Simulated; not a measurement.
# PtSe2: a failed or faulty run and its cure

System: PtSe2 (3 atoms in the cell, total charge +4).
Method of run 1: DFT, r2SCAN, plane waves, PAW, no spin polarisation.

The structure derives from an entry of the Crystallography Open Database. Some settings of this run were made unusual or wrong on purpose. Text and figures count atoms from 1; the logs count them from 0 in places.

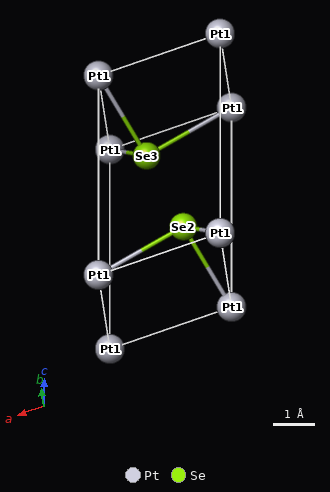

Fig. 1: The input geometry (ball-and-stick view of the cell of the calculation, seen at an oblique angle; atoms are numbered from 1 in the order of the input). An atom can appear more than once, as a periodic image. Near neighbours in the periodic cell (some may lie outside the picture): Pt has 6 Se at 2.49 Å; Se has 3 Pt at 2.49 Å.

### Input, run 1
```yaml
crystal:
  lattice:
    - [3.6802137772, 0.0, 0.0]
    - [-1.8401068886, 3.1871586224, 0.0]
    - [0.0, 0.0, 5.7568742373]
  atoms:
    - { symbol: Pt, position: [0.0, 0.0, 0.0] }
    - { symbol: Se, position: [0.3333333333, 0.6666666667, 0.2254110361] }
    - { symbol: Se, position: [0.6666666667, 0.3333333333, 0.7745889639] }
basis:
  ecutwfc: 500
kpoints:
  mp_grid: { grid: [12, 12, 6] }
hamiltonian:
  xc: r2scan
scf:
  occupations: { method: gaussian, width: 0.02 }
  max_iter: 50
output:
  forces: true
  eigenvalues: true
  stress: true
relax:
  adjacent_minimum: "off"
  f_tol: 0.01
  max_steps: 30
  cell: { stress_tol: 0.1, fix: [volume] }
total_charge: 4
```

Command:
```bash
dft run input.yaml --threads 1 --pin off --max-ram 2560MiB --backend cpu --events-out ev --progress --plain --runs-dir out
```

Hardware: 1 thread of Arm Neoverse V2, 24 GiB of memory available, shared host.

### Output, shortened to warnings, some set-up lines, iterations and results (run 1)
```
Basis set: ecut = 500 eV, 1737 PW (Γ), exchange–correlation on 108×108×180 points (64 copies of the dense FFT grid, shifted against one another)
Symmetry: 12 space group operations
k-points: 100 of 864
Initial density: superposition of atomic densities (neutral atoms scaled as one to the charged cell's electrons: chi_scale 0, normalization atom), corrected by the library's trained network
[...]
SCF iter   1: F=—  HF=-23561.238471 eV  |F-HF|=—  |Δ(HF+E_count)|=         —  Δρ=3.32e-1  dr2=9.60e1  dr2_τ=3.48e0  ethr=1.77e-3  ⟨swp⟩=8.9  Hψ=15956  notcnv=0
SCF iter   2: F=—  HF=-23536.682282 eV  |F-HF|=—  |Δ(HF+E_count)|=    2.46e1  Δρ=2.86e-1  dr2=7.43e1  dr2_τ=2.03e1  ethr=1.77e-3  ⟨swp⟩=5.2  Hψ=8424  notcnv=0  defer=60
SCF iter   3: F=—  HF=-23532.239328 eV  |F-HF|=—  |Δ(HF+E_count)|=    4.44e0  Δρ=6.20e-2  dr2=6.09e0  dr2_τ=4.48e-1  ethr=1.77e-3  ⟨swp⟩=4.0  Hψ=7830  notcnv=0  defer=72
SCF iter   4: F=—  HF=-23531.535425 eV  |F-HF|=—  |Δ(HF+E_count)|=   7.04e-1  Δρ=2.39e-2  dr2=9.06e-1  dr2_τ=1.15e-2  ethr=1.77e-3  ⟨swp⟩=3.0  Hψ=5091  notcnv=0  defer=58
SCF iter   5: F=—  HF=-23531.475688 eV  |F-HF|=—  |Δ(HF+E_count)|=   5.97e-2  Δρ=5.74e-3  dr2=2.81e-2  dr2_τ=1.01e-3  ethr=1.77e-3  ⟨swp⟩=2.9  Hψ=3925  notcnv=0  defer=59
[... 60 lines ...]
SCF iter   5: F=—  HF=-23531.717512 eV  |F-HF|=—  |Δ(HF+E_count)|=   1.70e-7  Δρ=3.98e-6  dr2=2.22e-8  dr2_τ=1.62e-9  ethr=4.84e-10  ⟨swp⟩=2.1  Hψ=3767  notcnv=0
SCF iter   6: F=—  HF=-23531.717512 eV  |F-HF|=—  |Δ(HF+E_count)|=   3.27e-9  Δρ=8.87e-7  dr2=5.69e-10  dr2_τ=4.41e-11  ethr=4.82e-11  ⟨swp⟩=2.6  Hψ=4242  notcnv=0
SCF iter   7: F=-23531.717512 eV  HF=-23531.717512 eV  |F-HF|=1.46e-11  |Δ(HF+E_count)|=  8.00e-11  Δρ=2.82e-7  dr2=6.54e-11  dr2_τ=2.80e-12  ethr=1.00e-12  ⟨swp⟩=5.0  …
SCF 7 converged in 7 iterations: F = -23531.717512 eV  dr2 = 6.54e-11
relax step   7: F+E_penalty+E_count = -23531.71751173 eV  Δ(F+E_penalty+E_count) = -2.991e-4 eV  max|allowed force component| = 5.776e-3 eV/Å  Δτ_max = 0.0000 Å  P = -15.071 …
basis re-selected at this cell: Δ(F+E_penalty+E_count) = -2.991e-4 eV, ΔP = -0.002 GPa vs the last step (what re-selecting the basis moved, of the pressure what is left beyond the Pulay correction that the steps carried, after the strain that the cell walked since its last selection, with what the …
SCF converged after 7 iterations
Free energy (F): -23531.717512 eV
Harris-Foulkes:  -23531.717512 eV  (|F-HF|=1.46e-11)
Internal energy: -23531.716703 eV  (E = F + TS)
E sigma→0 (E₀):  -23531.717107 eV
Entropy (-TS):   -0.000809 eV (-0.270 meV/atom)
Fermi energy:    8.516724 eV
--- Per-component energies (eV) ---
  E_band       = -1194.520090
  E_kinetic    = 791.317761
  E_local      = -7363.521352  (includes V_loc(G=0)·N_el)
  E_nonlocal   = -982.725982
  E_hartree    = 3356.113502
  E_xc         = -395.747432
  E_vxc        = -477.924069  (∫ρ·V_xc dr)
  E_paw        = -13337.586736  (= ΣΔE_a)
  E_vpaw       = 97.149914  (= ΣTr[D̂ρ^β])
  E_aug_tail   = -0.000271  (compensation charges beyond the density's cutoff)
  E_vtau       = 28.956985  (kinetic-family band-sum trace: ∫τ·v_τ [+ j·A + Jᵃ·Aᵃ] dr)
  E_ewald      = -5595.805157
  E_core_change = -3.761035  (= ΣΔE_core)
  E_smearing   = -0.000809  (= −TS)
  E_closure    = 0.000000  (closes the sum)
  E_deformation_potential = 65.202425  (in the stress; not in F)
  Σ components = -23531.717512   (vs F -23531.717512, Δ=0.00e0)
--- Forces (eV/Å), atoms counted from 1 ---
  atom   1  Pt     0.00000000     0.00000000     0.00000000
  atom   2  Se     0.00000000     0.00000000    -0.00577565
  atom   3  Se     0.00000000     0.00000000     0.00577565
  max |Σ_I F_I| component: 8.41e-30 eV/Å
--- Stress (GPa, compression-positive) ---
      -15.068136       0.000000      -0.000000
       -0.000000     -15.068136       0.000000
        0.000000      -0.000000     -15.075911
  P = ⅓ Tr σ = -15.0707 GPa (-150.707 kbar)
--- Relaxed structure (6 steps of the walk, 6 accepted, 1 SCFs on fresh bases) ---
  F+E_penalty+E_count = -23531.71751173 eV   max|allowed force component| = 5.776e-3 eV/Å   (the final SCF, on the basis selected at the relaxed cell)
[...]
```

Question: What should be changed in this input?

Answer: A setting was made wrong on purpose: a charge that the system can't hold (`total_charge`). The cell cannot bind or give up so many electrons; the background charge dominates. The program still converged, but the numbers can't be taken as results for the intended system. The cell is charged and computed with a neutralising background, so its energy and pressure depend on the cell and aren't those of a real crystal.

A run of the same system that converges differs from this input as follows (lines with − go, lines with + come):
```diff
-  max_iter: 50
-total_charge: 4
```

### Output, shortened to warnings, some set-up lines, iterations and results (run 2)
```
Basis set: ecut = 500 eV, 1737 PW (Γ), exchange–correlation on 108×108×180 points (64 copies of the dense FFT grid, shifted against one another)
Symmetry: 12 space group operations
k-points: 100 of 864
Initial density: superposition of atomic densities (neutral atoms: chi_scale 0, normalization atom), corrected by the library's trained network
[...]
SCF iter   1: F=—  HF=-23494.355659 eV  |F-HF|=—  |Δ(HF+E_count)|=         —  Δρ=6.17e-3  dr2=1.19e-2  dr2_τ=6.18e-2  ethr=1.77e-3  ⟨swp⟩=6.3  Hψ=11977  notcnv=0
SCF iter   2: F=—  HF=-23494.390954 eV  |F-HF|=—  |Δ(HF+E_count)|=   3.53e-2  Δρ=3.98e-3  dr2=4.59e-3  dr2_τ=4.38e-4  ethr=2.38e-5  ⟨swp⟩=2.0  Hψ=6434  notcnv=0  defer=100
SCF iter   3: F=—  HF=-23494.391995 eV  |F-HF|=—  |Δ(HF+E_count)|=   1.04e-3  Δρ=1.24e-3  dr2=8.29e-4  dr2_τ=1.28e-4  ethr=9.19e-6  ⟨swp⟩=2.0  Hψ=3632  notcnv=0  defer=100
SCF iter   4: F=—  HF=-23494.392118 eV  |F-HF|=—  |Δ(HF+E_count)|=   1.22e-4  Δρ=3.36e-4  dr2=1.07e-4  dr2_τ=1.83e-5  ethr=1.66e-6  ⟨swp⟩=2.0  Hψ=4016  notcnv=0  defer=100
SCF iter   5: F=—  HF=-23494.392117 eV  |F-HF|=—  |Δ(HF+E_count)|=   6.87e-7  Δρ=1.82e-4  dr2=1.33e-5  dr2_τ=9.50e-7  ethr=2.14e-7  ⟨swp⟩=2.0  Hψ=4932  notcnv=0  defer=100
[... 30 lines ...]
SCF iter   3: F=—  HF=-23494.412525 eV  |F-HF|=—  |Δ(HF+E_count)|=   2.84e-6  Δρ=2.45e-6  dr2=2.56e-9  dr2_τ=1.00e-9  ethr=7.32e-11  ⟨swp⟩=2.1  Hψ=5211  notcnv=0
SCF iter   4: F=—  HF=-23494.412525 eV  |F-HF|=—  |Δ(HF+E_count)|=   6.88e-9  Δρ=9.63e-7  dr2=5.98e-10  dr2_τ=7.97e-11  ethr=5.13e-12  ⟨swp⟩=3.0  Hψ=5416  notcnv=0
SCF iter   5: F=-23494.412525 eV  HF=-23494.412525 eV  |F-HF|=1.82e-11  |Δ(HF+E_count)|=  4.00e-11  Δρ=3.37e-7  dr2=1.00e-10  dr2_τ=1.46e-11  ethr=1.00e-12  ⟨swp⟩=3.0  …
SCF 5 converged in 5 iterations: F = -23494.412525 eV  dr2 = 1.00e-10
relax step   5: F+E_penalty+E_count = -23494.41252500 eV  Δ(F+E_penalty+E_count) = -1.963e-5 eV  max|allowed force component| = 2.515e-4 eV/Å  Δτ_max = 0.0000 Å  P = +0.425 …
basis re-selected at this cell: Δ(F+E_penalty+E_count) = -1.963e-5 eV, ΔP = -0.000 GPa vs the last step (what re-selecting the basis moved, of the pressure what is left beyond the Pulay correction that the steps carried, after the strain that the cell walked since its last selection, with what the …
SCF converged after 5 iterations
Free energy (F): -23494.412525 eV
Harris-Foulkes:  -23494.412525 eV  (|F-HF|=1.82e-11)
Internal energy: -23494.412525 eV  (E = F + TS)
E sigma→0 (E₀):  -23494.412525 eV
Fermi energy:    11.122621 eV
--- Per-component energies (eV) ---
  E_band       = -1092.041622
  E_kinetic    = 873.711830
  E_local      = -7605.382579  (includes V_loc(G=0)·N_el)
  E_nonlocal   = -988.026392
  E_hartree    = 3515.442032
  E_xc         = -446.486633
  E_vxc        = -549.015508  (∫ρ·V_xc dr)
  E_paw        = -13330.978786  (= ΣΔE_a)
  E_vpaw       = 113.697613  (= ΣTr[D̂ρ^β])
  E_aug_tail   = -0.000277  (compensation charges beyond the density's cutoff)
  E_vtau       = 32.089152  (kinetic-family band-sum trace: ∫τ·v_τ [+ j·A + Jᵃ·Aᵃ] dr)
  E_ewald      = -5508.930685
  E_core_change = -3.761035  (= ΣΔE_core)
  E_smearing   = -0.000000  (= −TS)
  E_closure    = -0.000000  (closes the sum)
  Σ components = -23494.412525   (vs F -23494.412525, Δ=0.00e0)
--- Forces (eV/Å), atoms counted from 1 ---
  atom   1  Pt    -0.00000000    -0.00000000     0.00000000
  atom   2  Se     0.00000000     0.00000000     0.00025154
  atom   3  Se     0.00000000    -0.00000000    -0.00025154
  max |Σ_I F_I| component: 1.16e-18 eV/Å
--- Stress (GPa, compression-positive) ---
        0.430731       0.000000      -0.000000
        0.000000       0.430731       0.000000
       -0.000000       0.000000       0.413370
  P = ⅓ Tr σ = 0.4249 GPa (4.249 kbar)
--- Relaxed structure (4 steps of the walk, 4 accepted, 1 SCFs on fresh bases) ---
  F+E_penalty+E_count = -23494.41252500 eV   max|allowed force component| = 2.515e-4 eV/Å   (the final SCF, on the basis selected at the relaxed cell)
  cell:  # Å, volume = 67.5248 Å³
    - [3.7188614082914837, -9.283058869213986e-34, 3.4811470759552446e-33]
[...]
```

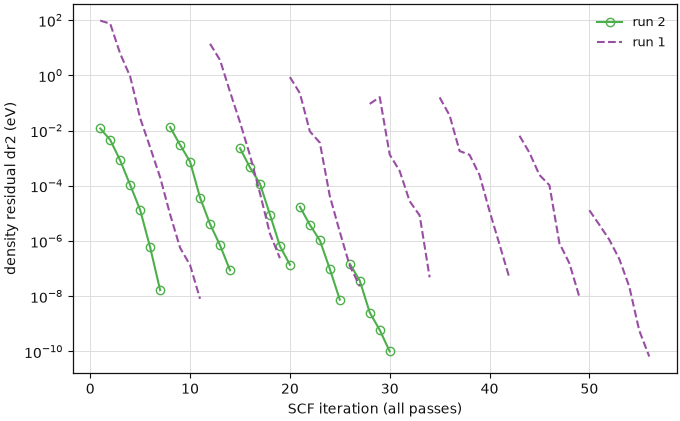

Fig. 2: Convergence of the two runs: density residual dr2 against the SCF iteration. A break in a curve parts two SCF passes. Run 2 takes 30 iterations in all, and run 1 takes 56.

### The two runs side by side

| quantity | run 1 | run 2 |
| --- | --- | --- |
| outcome | converged | converged |
| free energy per atom (eV) | −7843.9058 | −7831.4708 |
| gap on the mesh (eV) | 0.00 | 0.40 |
| pressure (GPa) | −15.07 | 0.42 |
| largest force (eV/Å) | 0.006 | 0.000 |
| SCF iterations | 56 | 30 |
| irreducible k-points | 100 | 100 |
| wall time (shared host) | 2.6 min | 96 s |

The total energies belong to different systems, so their difference says nothing on which is more stable or more accurate. A gap of 0.40 eV opens on the mesh, where run 1 has none. The pressure goes from −15.07 to 0.42 GPa. A charged cell is computed with a uniform neutralising background, so its energy and pressure depend on the cell and aren't those of a real crystal. The SCF takes 30 iterations over all geometry steps against 56. On the same kind of shared host run 2 took about 0.62 times as long.

Notes on run 2: Spin–orbit coupling is left out, which matters for Pt.
